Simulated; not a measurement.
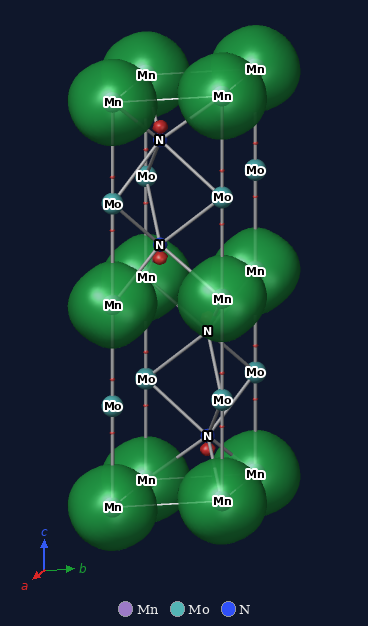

Figure. MnMoN$_{2}$. Isosurfaces of the spin density (up minus down) at +0.04 (green) and −0.04 e/Å³ (red), seen slightly off an axis. Sticks mark near contacts.

Space group P6₃/mmc; a structure taken from a database or generated by program, which may or may not match a known phase; spin-polarised.

These are results of an electronic-structure code, DFT PBE, scalar-relativistic, plane waves, PAW, not measurements.

In a PAW calculation such maps are meaningful between the atoms, not at the nuclei.

Which atoms carry the moments, and with what signs?

Answer. The largest spin moments sit on Mn: +2.2 μB (×2) in one cell of 8 atoms: parallel moments (a ferromagnetic arrangement) in this solution. The cell of the calculation (8 atoms) carries 5.0 μB of net spin moment.

Timing: the PBE cell relaxation behind this (8 atoms in its input) needed 2.9 min of wall time on one thread of Intel Xeon 6975P-C (Granite Rapids), with a peak memory of 0.88 GiB. The host was shared, and the program was a development build.
